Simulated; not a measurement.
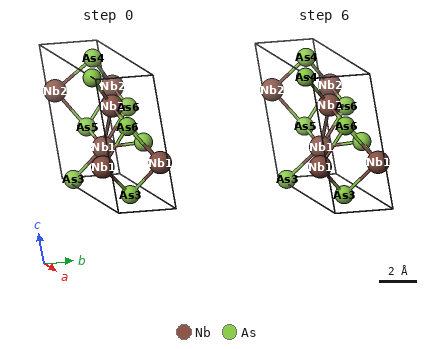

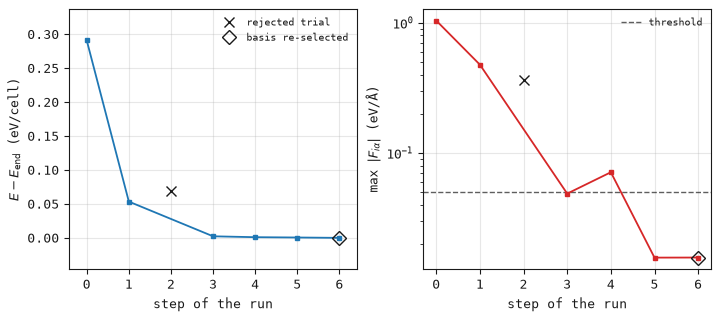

First and last geometry of a relaxation of a crystal of NbAs₂ (set up in C2) (coarse preliminary run), with the history of the run. The picture is a ball-and-stick view of the conventional cell (2 times the calculation's cell), seen slightly off an axis. Lengths and directions refer to the drawn axes.

All numbers below come from DFT PBE, scalar-relativistic, plane waves, PAW. (plane-wave cutoff 420 eV; k-point mesh 6 × 6 × 4; occupations gaussian; smearing width 0.1 eV; no spin polarisation; cell and atoms relaxed; force threshold 0.05 eV/Å; at most 80 steps)

Question: What do the curves and the structures tell?

Answer: It converged. After 4 accepted moves (6 points after the start) the energy has fallen by 0.291 eV per cell of the calculation. Largest force component: 1 eV/Å at the start, 0.016 eV/Å at the end. Pressure: 4.79 GPa at the start and −0.02 GPa at the end. The line search rejected the trial step at point 2 of the run, counted from 0. At 1 point the geometry stayed and the basis and grid were re-selected for the new cell (energy shift of 0.5 meV per cell of the calculation at most each time). The largest moves relative to the cell, 0.17 Å, are those of As3 and As4. As3 goes roughly along −b. Largest moves by element: As 0.17 Å, Nb 0.06 Å. Cell: a 9.357 → 9.442 Å (+0.9 %), b 3.382 → 3.406 Å (+0.7 %), c 7.792 → 7.872 Å (+1.0 %). Volume +2.7 %. Near-neighbour distances that change, for instance: Nb1–As3 2.537 → 2.680 Å, Nb1–As3 (another image) 2.823 → 2.680 Å, Nb1–As5 2.665 → 2.721 Å, Nb1–As6 2.701 → 2.748 Å. Among the angles between lasting bonds that change: Nb1–As4–Nb2 110.3° → 115.5°, Nb1–As4–Nb2 120.0° → 115.5°. The space group (tolerance 0.01 Å) goes from C2 (No. 5) to C2/m (No. 12). Cost: 53 s on 4 threads of Arm Neoverse V1, on a shared host, peak memory 0.55 GiB.

| step | E − E(0), meV/atom | largest force component, eV/Å | pressure, GPa | volume, Å³/atom | note |
| --- | --- | --- | --- | --- | --- |
| 0 | 0.00 | 1.0401 | 4.79 | 17.893 |  |
| 1 | -39.59 | 0.4772 | -2.03 | 18.703 |  |
| 2 | -37.04 | 0.3663 | -0.11 | 18.280 | rejected |
| 3 | -48.11 | 0.0488 | -0.43 | 18.449 |  |
| 4 | -48.33 | 0.0712 | 0.17 | 18.366 |  |
| 5 | -48.40 | 0.0157 | -0.02 | 18.379 |  |
| 6 | -48.49 | 0.0158 | -0.02 | 18.379 | same geometry, new basis |
